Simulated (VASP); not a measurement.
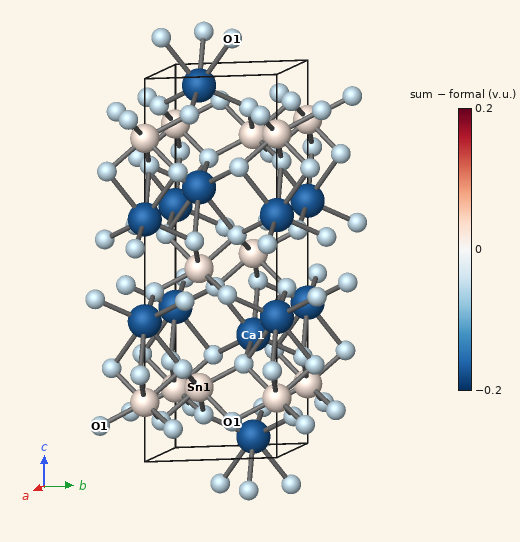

Atoms of CaSnO3 (R-3, No. 148) coloured by their computed bond-valence sum less the size of their formal valence (view slightly off an axis).

Bond valence s = exp((R0 − d)/b), R0 fitted to published crystal structures with b = 0.37 Å; R0 in Å: Sn4+–O 1.887; Ca2+–O 1.950.

The cell is taken from an entry of the Crystallography Open Database, as set up for an electronic-structure calculation.

```
Sn Ca O
1.0
     5.48704    0.00000    0.00000
    -2.74352    4.75191    0.00000
     0.00000    0.00000   15.28651
Sn Ca O
6 6 18
Cartesian
  2.7435 1.5840 2.7215
  0.0000 0.0000 2.3740
  0.0000 3.1679 7.8170
  2.7435 1.5840 7.4695
  0.0000 0.0000 12.9125
  0.0000 3.1679 12.5650
  0.0000 3.1679 4.5809
  0.0000 3.1679 0.5146
  0.0000 0.0000 9.6764
  0.0000 0.0000 5.6101
  2.7435 1.5840 14.7719
  2.7435 1.5840 10.7056
  3.4020 3.0824 1.4624
  3.7120 0.2645 1.4624
  1.1166 1.4050 1.4624
  2.0851 3.2535 3.6331
  4.5186 1.3194 3.6331
  1.6269 0.1790 3.6331
  0.6584 4.6664 6.5579
  0.9685 1.8485 6.5579
  -1.6269 2.9890 6.5579
  2.0851 0.0855 8.7286
  1.7751 2.9034 8.7286
  4.3704 1.7630 8.7286
  0.6584 1.4984 11.6534
  -1.7751 3.4325 11.6534
  1.1166 4.5729 11.6534
  -0.6584 1.6695 13.8241
  -0.9685 4.4874 13.8241
  1.6269 3.3469 13.8241
```

Site labels: Sn1 at 0.667, 0.333, 0.178; Ca1 at 0.333, 0.667, 0.300; O1 at 0.944, 0.649, 0.096.

> Which site departs most from its formal valence?

Ca1, whose sum is 1.83 against 2: it is underbonded, its bonds being long for the ion.

> Give the sums of all sites.

```csv
site,"x, y, z",formal valence,bond-valence sum,difference
Sn1,"0.667, 0.333, 0.178",+4,4.02,0.02
Ca1,"0.333, 0.667, 0.300",+2,1.83,-0.17
O1,"0.944, 0.649, 0.096",−2,1.95,-0.05
```

> Is the structure strained by this measure?

The global instability index (root mean square of the differences over all atoms) is 0.08 v.u.: little strain. The cell was not relaxed for this table, and a volume that is off by a few per cent shifts all sums together.

Run time: the PBE single point behind this (10 atoms in its input) took 5.1 min on one MPI rank of Intel Xeon Platinum 8488C (Sapphire Rapids). Launch command: `mpirun -np 1 vasp_std > vasp.out`. The host was shared with other jobs, which can slow a run.
